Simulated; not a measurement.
## Energy of GaS along a strain of the cell

System: GaS (slab, 4 atoms in the cell).
Method: DFT PBE+D3(BJ), scalar-relativistic, plane waves, PAW, no spin polarisation.

The 7 runs differ only in the geometry, by a strain of the cell at fixed fractional positions. Against run 4, the strain is εxx = η and εyy = η. The structure derives from an entry of the Crystallography Open Database.

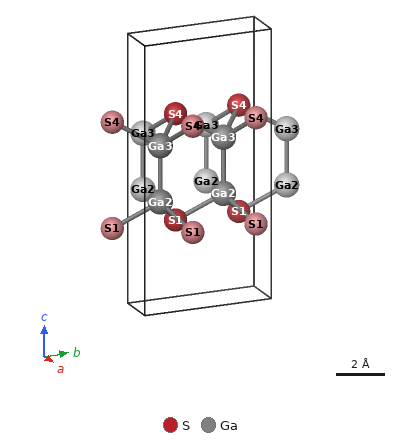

Figure 1. The structure of run 4 (ball-and-stick view of the 1 × 2 repeat of the cell, with the vacuum cut short, seen slightly off an axis; neighbours outside the cell are drawn fainter; atoms are numbered from 1 in the order of the input).

### Input of run 4
```yaml
crystal:
  lattice:
    - [3.591, 0.0, 0.0]
    - [-1.7955, 3.109897225, 0.0]
    - [0.0, 0.0, 35.2488495905]
  atoms:
    - { symbol: S, position: [0.3333333333, 0.6666666667, 0.4353879623] }
    - { symbol: Ga, position: [0.6666666667, 0.3333333333, 0.4658507637] }
    - { symbol: Ga, position: [0.6666666667, 0.3333333333, 0.5341492363] }
    - { symbol: S, position: [0.3333333333, 0.6666666667, 0.5646120377] }
  periodic: [true, true, false]
basis:
  ecutwfc: 420
kpoints:
  mp_grid: { grid: [9, 9, 1] }
hamiltonian:
  xc: pbe
  dispersion: d3bj
scf:
  occupations: { method: gaussian, width: 0.02 }
output:
  forces: true
  stress: true
  eigenvalues: true
```

Command:
```bash
dft run input.yaml --threads 1 --pin off --max-ram 3072MiB --backend cpu --events-out ev --progress --plain --runs-dir out
```

Run 2 differs from it as follows:
```diff
-    - [3.591, 0.0, 0.0]
-    - [-1.7955, 3.109897225, 0.0]
+    - [3.495, 0.0, 0.0]
+    - [-1.7475, 3.0267587862, 0.0]
```

### Results, with one run withheld

| run | strain parameter η (%) | free energy per atom, from the lowest run given (meV) | gap on the mesh (eV) |
| --- | --- | --- | --- |
| 1 | −4.0100 | 52.15 | 2.70 |
| 2 | −2.6734 | ? | ? |
| 3 | −1.3367 | 6.73 | 2.56 |
| 4 | 0.0000 | 0.00 | 2.51 |
| 5 | 1.3367 | 2.41 | 2.35 |
| 6 | 2.6455 | 12.66 | 2.11 |
| 7 | 3.9822 | 30.31 | 1.89 |

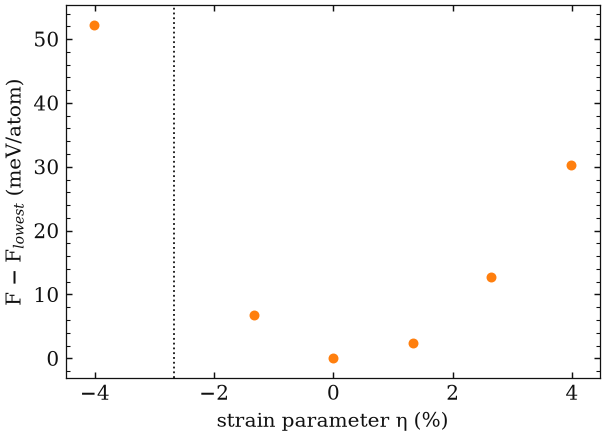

Figure 2. Free energy per atom of the runs given; the dotted line marks run 2.

What should run 2 give?

A cubic polynomial in the coordinate, fitted to the 6 runs given, misses them by at most 0.04 meV per atom. With x = η − 0.4363, it reads F = −0.20283 + 0.70556 x + 2.484 x² − 0.072557 x³ (meV per atom). At run 2 it gives 23.81 meV per atom, and the run itself gives 23.70. The fit has its minimum at η = 0.2952 %. The gap on the mesh goes, without turning, from 2.70 eV in run 1 to 1.89 eV in run 7; run 2 has 2.63 eV. These are gaps of this functional on this mesh, which can miss the band edges; they aren't the measured gap.

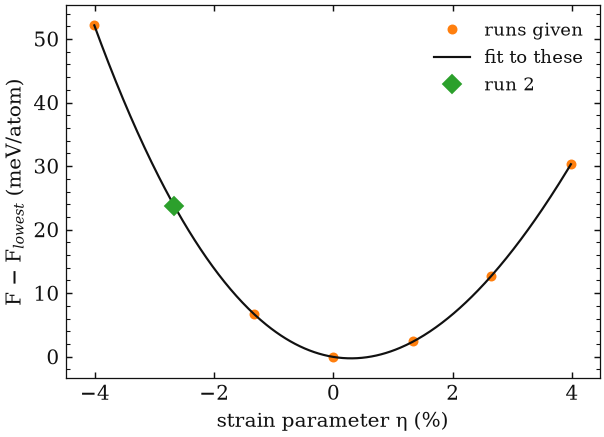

Figure 3. The fit and the withheld run.

### Output, shortened to warnings, some set-up lines, iterations and results (run 2)
```
Basis set: ecut = 420 eV, 7251 PW (Γ), exchange–correlation on 48×48×480 points (8 copies of the dense FFT grid, shifted against one another)
Symmetry: 12 space group operations
k-points: 12 of 81 (time reversal used)
Initial density: superposition of atomic densities (neutral atoms: chi_scale 0, normalization atom), corrected by the library's trained network
[...]
SCF iter   1: F=—  HF=-9373.520134 eV  |F-HF|=—  |Δ(HF+E_count)|=         —  Δρ=9.71e-4  dr2=6.88e-3  ethr=1.77e-3  ⟨swp⟩=11.8  Hψ=1972  notcnv=0
SCF iter   2: F=—  HF=-9373.519433 eV  |F-HF|=—  |Δ(HF+E_count)|=   7.01e-4  Δρ=4.60e-4  dr2=2.06e-3  ethr=1.81e-5  ⟨swp⟩=4.4  Hψ=951  notcnv=0
SCF iter   3: F=—  HF=-9373.519300 eV  |F-HF|=—  |Δ(HF+E_count)|=   1.34e-4  Δρ=2.37e-4  dr2=2.68e-4  ethr=5.42e-6  ⟨swp⟩=3.2  Hψ=603  notcnv=0
SCF iter   4: F=—  HF=-9373.519546 eV  |F-HF|=—  |Δ(HF+E_count)|=   2.46e-4  Δρ=8.54e-5  dr2=2.82e-5  ethr=7.06e-7  ⟨swp⟩=3.3  Hψ=556  notcnv=0
SCF iter   5: F=—  HF=-9373.519525 eV  |F-HF|=—  |Δ(HF+E_count)|=   2.07e-5  Δρ=1.79e-5  dr2=1.20e-6  ethr=7.42e-8  ⟨swp⟩=3.0  Hψ=527  notcnv=0
SCF iter   6: F=-9373.519528 eV  HF=-9373.519527 eV  |F-HF|=8.03e-8  |Δ(HF+E_count)|=   2.05e-6  Δρ=2.80e-6  dr2=2.82e-8  ethr=2.63e-10  ⟨swp⟩=9.7  Hψ=2069  notcnv=0
SCF 1 converged in 6 iterations: F = -9373.519528 eV  dr2 = 2.82e-8
SCF converged after 6 iterations
Free energy (F): -9373.519528 eV
Harris-Foulkes:  -9373.519527 eV  (|F-HF|=8.03e-8)
Internal energy: -9373.519528 eV  (E = F + TS)
E sigma→0 (E₀):  -9373.519528 eV
Fermi energy:    -4.904909 eV
--- Per-component energies (eV) ---
  E_band       = -609.912123
  E_kinetic    = 448.059937
  E_local      = -89093.792971  (includes V_loc(G=0)·N_el)
  E_nonlocal   = 907.475999
  E_hartree    = 44126.648708
  E_xc         = -333.591217
  E_vxc        = -292.413345  (∫ρ·V_xc dr)
  E_paw        = -5178.578497  (= ΣΔE_a)
  E_vpaw       = -832.546287  (= ΣTr[D̂ρ^β])
  E_aug_tail   = -0.000240  (compensation charges beyond the density's cutoff)
  E_ewald      = 39751.156995
  E_disp       = -0.898242  (pairwise vdW)
  E_smearing   = -0.000000  (= −TS)
  E_closure    = -0.000000  (closes the sum)
  Σ components = -9373.519528   (vs F -9373.519528, Δ=0.00e0)
--- Forces (eV/Å), atoms counted from 1 ---
  atom   1  S     -0.00000000    -0.00000000    -0.65440990
  atom   2  Ga     0.00000000     0.00000000     0.32763797
  atom   3  Ga     0.00000000     0.00000000    -0.32763797
  atom   4  S     -0.00000000    -0.00000000     0.65440990
  max |Σ_I F_I| component: 1.39e-16 eV/Å
--- 2D stress c σ (N/m, compression-positive) ---
        4.961540       0.000000       0.000000
       -0.000000       4.961540       0.000000
        0.000000       0.000000       0.000000
  P = ½ c Tr σ = 4.9615 N/m
  ° read free of the cell's end (the report's vacuum.weakly_bound_levels)
```

Cost: 7 timed runs behind this (PBE+D3(BJ) single point; inputs of 4 atoms) needed 9.1 to 11 s of wall time each (median 10 s), on one thread of Arm Neoverse V1. The hosts were shared, so the times are rough. The program was a development build.
